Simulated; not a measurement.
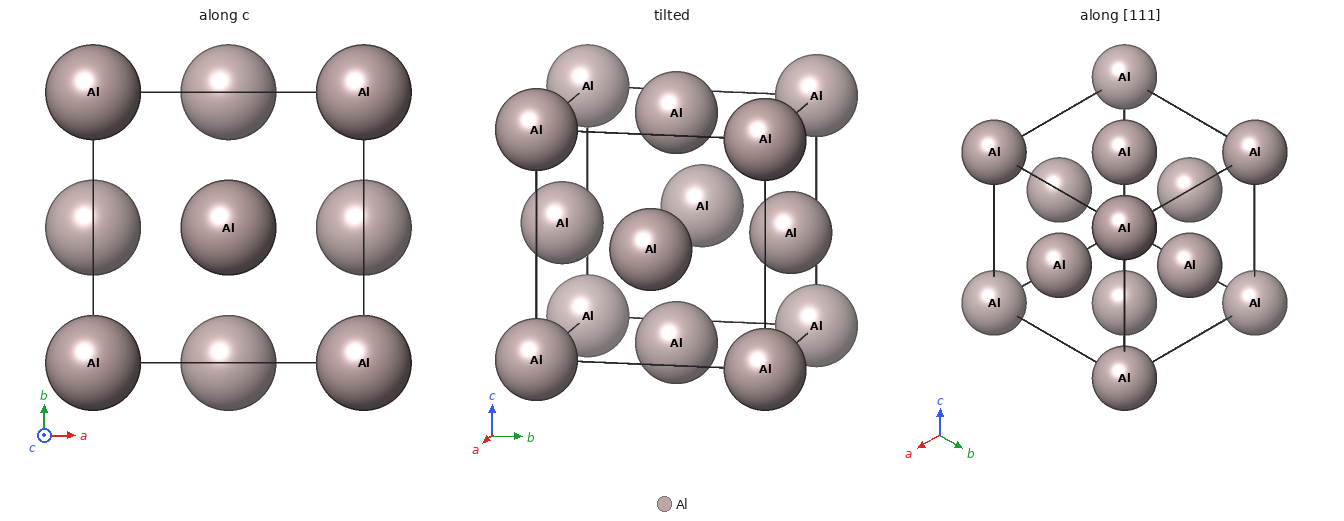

Drawn in the spheres-only manner and seen along the c axis, slightly off an axis and along [111]. Thin lines show the conventional unit cell, with boundary atoms drawn in all their periodic places. Cell: a = 4.016 Å, b = 4.016 Å, c = 4.016 Å, α = 90.00°, β = 90.00°, γ = 90.00°.

What is this?

- The element is aluminium.
- The space group is Fm-3m (No. 225); the lattice is face-centred cubic.
- It belongs to the family called face-centred cubic (Cu type).
- The cell holds four atoms.
- The coordination shell of Al holds twelve Al in a cuboctahedral arrangement at about 2.8 Å.

The initial geometry was a structure as deposited in the Crystallography Open Database. The cell was then strained or its atoms displaced on purpose. The atoms were relaxed in a fixed cell with DFT PBEsol, scalar-relativistic, plane waves, PAW.

Time and hardware: the PBEsol relaxation behind this (8 atoms in its input) took 3.8 min on 2 threads of Intel Xeon Platinum 8375C (Ice Lake), with a peak memory of 0.92 GiB. The host was shared, so the time is rough. The program was a development build.
